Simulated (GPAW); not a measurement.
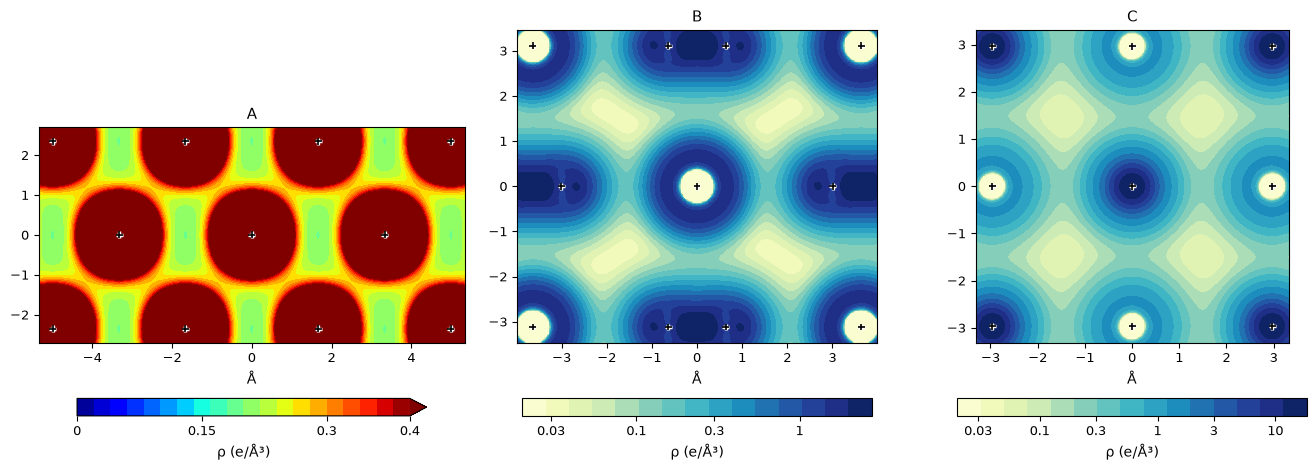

The valence electron density of 3 systems, each on a plane through atoms (crosses mark nuclei in the plane).

Level of theory: GPAW, Kohn-Sham DFT of a periodic cell, PBE, GPAW PAW data sets (gpaw-data 1.2.1).

System 1: BaC2, the (11̄0) plane of the conventional cell. Space group I4/mmm; a cell that goes back to a database of computed crystals (as listed there, or changed since), not necessarily the ambient phase.

```yaml
crystal:
  lattice:
    - [4.40704, 0.00000, 0.00000]
    - [0.00000, 4.40704, 0.00000]
    - [0.00000, 0.00000, 7.26899]
  atoms:
    - { symbol: Ba, position: [0.00000, 0.00000, 0.00000] }
    - { symbol: Ba, position: [0.50000, 0.50000, 0.50000] }
    - { symbol: C, position: [0.00000, 0.00000, 0.41299] }
    - { symbol: C, position: [0.50000, 0.50000, 0.91299] }
    - { symbol: C, position: [0.00000, 0.00000, 0.58701] }
    - { symbol: C, position: [0.50000, 0.50000, 0.08701] }
```

System 2: Nb, the (101̄) plane of the conventional cell. Space group Im-3m; computed pressure about −3 GPa in this cell.

```yaml
crystal:
  lattice:
    - [3.32790, 0.00000, 0.00000]
    - [0.00000, 3.32790, 0.00000]
    - [0.00000, 0.00000, 3.32790]
  atoms:
    - { symbol: Nb, position: [0.00000, 0.00000, 0.00000] }
    - { symbol: Nb, position: [0.50000, 0.50000, 0.50000] }
```

System 3: PbS, the (100) plane of the conventional cell. Space group Fm-3m.

```xyz
8
Lattice="5.9315 0.0000 0.0000 0.0000 5.9315 0.0000 0.0000 0.0000 5.9315" Properties=species:S:1:pos:R:3 pbc="T T T"
Pb    0.0000    0.0000    0.0000
Pb    2.9657    2.9657    0.0000
Pb    2.9657    0.0000    2.9657
Pb    0.0000    2.9657    2.9657
S     2.9657    0.0000    0.0000
S     0.0000    2.9657    0.0000
S     0.0000    0.0000    2.9657
S     2.9657    2.9657    2.9657
```

Question: Which map belongs to which system?

Answer: Panel A is system 2, Nb: the plane holds Nb. Nb–Nb (2.88 Å): ρ is about 0.28 e/Å³ halfway. Panel B is system 1, BaC2: the plane holds Ba and C. C–C (1.26 Å): ρ at the midpoint is about 2.8 e/Å³. Panel C is system 3, PbS: the plane holds Pb and S. Pb–S (2.97 Å): ρ at the midpoint is about 0.22 e/Å³.

Timing: 3 timed runs behind this (PBE single point) took 13 to 83 s of wall time each, on one thread of Arm Neoverse N1 or Arm Neoverse V1. The hosts were shared with other jobs, which can slow a run.
